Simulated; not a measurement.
Hf3N2

Input

```
crystal:
  lattice:
    - [1.594030058, 0.9203136831, 7.9652816906]
    - [-1.594030058, 0.9203136831, 7.9652816906]
    - [0.0, -1.8406273662, 7.9652816906]
  atoms:
    - { symbol: Hf, position: [0.999074, 0.999074, 0.999074] }
    - { symbol: Hf, position: [0.776915, 0.776915, 0.776915] }
    - { symbol: Hf, position: [0.222894, 0.222894, 0.222894] }
    - { symbol: "N", position: [0.387516, 0.387516, 0.387516] }
    - { symbol: "N", position: [0.502501, 0.502501, 0.502501] }
basis:
  ecutwfc: 420
kpoints:
  mp_grid: { grid: [12, 12, 12] }
hamiltonian:
  xc: lda
scf:
  occupations: { method: gaussian, width: 0.1 }
output:
  forces: true
  stress: true
  eigenvalues: true
  write_density: true
  write_potential: true
  elf: true
  volumetric_format: npy
```

Run with:

```sh
dft run input.yaml --threads 1 --pin off --max-ram 2560MiB --backend cpu --events-out ev --progress --plain --runs-dir out
```

Below, planes, directions and counts refer to the conventional cell (a = 3.19 Å, b = 3.19 Å, c = 23.90 Å, α = 90.00°, β = 90.00°, γ = 120.00°).

Space group R3m; a cell that goes back to a database of computed crystals (as listed there, or changed since), not necessarily the ambient phase; not relaxed (largest force 0.4 eV/Å); computed pressure about −12 GPa in this cell.

Theory: DFT LDA, scalar-relativistic, plane waves, PAW.

### What can the converged valence pseudo-density and electron localisation function tell about the bonding?

Hf–N (2.26 Å): ρ at the midpoint is about 0.52 e/Å³; the ELF peaks at about 0.80 in the valence shell of N, 0.7 Å from its nucleus, and drops to about 0.15 between the two atoms: no localised pair shows between them.
Hf–Hf (3.20 Å): ρ is about 0.19 e/Å³ halfway; the ELF is about 0.35 at the midpoint.
Hf–N (2.32 Å): ρ at the midpoint is about 0.46 e/Å³; the ELF peaks at about 0.80 in the valence shell of N, 0.7 Å from its nucleus, and is about 0.15 at the midpoint; no localised pair shows between them.
Hf–Hf (3.23 Å): ρ at the midpoint is about 0.17 e/Å³; the ELF is about 0.15 at the midpoint (no shared electron pair shows on this line).
The ELF has a maximum of about 0.85 in the space between the atoms, 2.0 Å from four Hf atoms, on no atom or two-centre bond.

### Does the calculation give a band gap?

It is metallic or semimetallic at this level of theory: no gap opens.

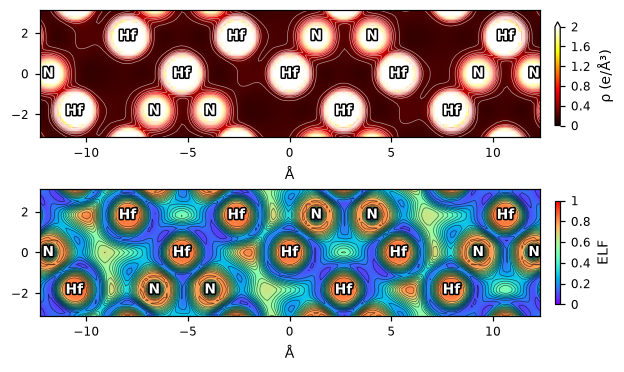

Computed valence pseudo-density and electron localisation function on the (110) plane of the conventional cell, in this order. 

The density is the valence pseudo-density of a PAW calculation; it isn't the true density close to the nuclei.

The LDA single point behind this (5 atoms in its input) took 2.2 min on one thread of Arm Neoverse V1, with a peak memory of 0.67 GiB. The host was shared with other jobs. The program was a development build.
